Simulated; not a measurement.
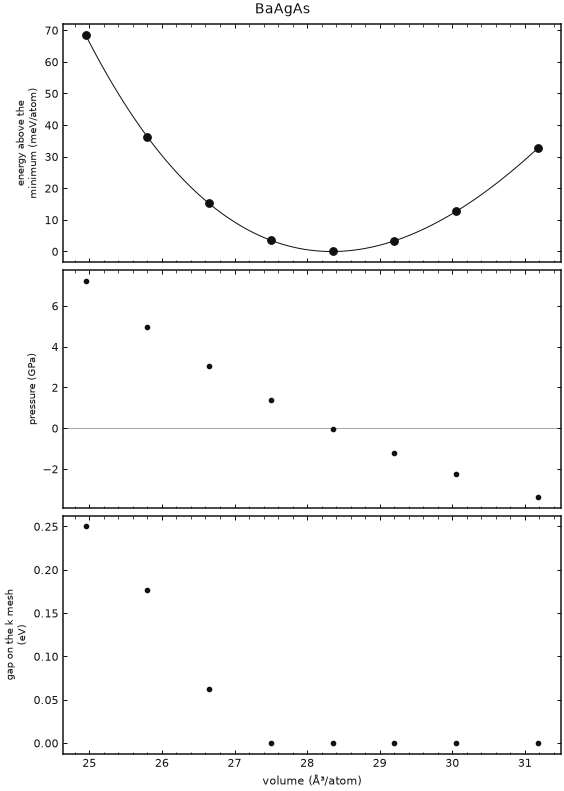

Calculation: third-order Birch-Murnaghan fit to density functional energies at scaled volumes of the given relaxed cell, shape and atoms relaxed at each volume (as far as symmetry leaves them free); energies count from the fitted minimum; plane waves with PAW datasets, Γ-centred k mesh. Level: PBE, no spin polarisation.

wave cutoff 420 eV; k mesh 9×9×4; occupations Gaussian; smearing width 0.1 eV.

Cell as given: a = 4.655 Å, b = 4.655 Å, c = 9.065 Å, α = 90.00°, β = 90.00°, γ = 120.00°; 6 atoms.

Figure. Energy above the minimum, pressure and gap on the k mesh against volume for BaAgAs, space group P6_3/mmc (No. 194).

A third-order Birch–Murnaghan fit gives V0 = 28.34 Å³/atom, B0 = 43.5 GPa and B′ = 4.2. The energy above the minimum is 68.5 meV/atom at volume 24.948 Å³/atom and 32.8 meV/atom at 31.185 Å³/atom; the lowest computed point is at volume 28.350 Å³/atom (0.0 meV/atom), and no other minimum shows. The pressure falls from 7.24 GPa at volume 24.948 Å³/atom to −3.39 GPa at 31.185 Å³/atom, and changes sign near 28.3 Å³/atom. The gap on the k mesh is closed at 5 of the 8 points and is largest, 0.250 eV, at 24.948 Å³/atom.

Caveats: a crossing between the sampled k points may be missed; the gap is small or closes, and spin-orbit coupling could change it; odd k mesh can miss points on the zone edge.

Input of one of the runs behind the figure:
```
crystal:
  lattice:
    - [4.6130020838, 0.0, 0.0]
    - [-2.3065010419, 3.9949769923, 0.0]
    - [0.0, 0.0, 8.896]
  atoms:
    - { symbol: Ba, position: [0.0, 0.0, 0.0] }
    - { symbol: Ba, position: [0.0, 0.0, 0.5] }
    - { symbol: Ag, position: [0.3333333333, 0.6666666667, 0.75] }
    - { symbol: Ag, position: [0.6666666667, 0.3333333333, 0.25] }
    - { symbol: As, position: [0.3333333333, 0.6666666667, 0.25] }
    - { symbol: As, position: [0.6666666667, 0.3333333333, 0.75] }
basis:
  ecutwfc: 420
kpoints:
  mp_grid: { grid: [9, 9, 4] }
hamiltonian:
  xc: pbe
scf:
  occupations: { method: gaussian, width: 0.1 }
output:
  forces: true
  stress: true
  eigenvalues: true
  write_density: true
  write_potential: true
  elf: true
  volumetric_format: npy
relax:
  adjacent_minimum: "off"
  f_tol: 0.005
  max_steps: 80
  cell: { stress_tol: 0.05 }
```

Launched with:
```bash
dft run input.yaml --threads 1 --pin off --max-ram 2560MiB --backend cpu --events-out ev --progress --plain --runs-dir out
```

Wall times with 6 atoms in the input, where recorded: PBE fixed-volume relaxation (7 runs), 63 to 74 s each; PBE cell relaxation, 1.7 min. They ran on one thread of Arm Neoverse V1. The times give a sense of scale, and aren't a controlled comparison. The hosts were shared, and the program was a development build.
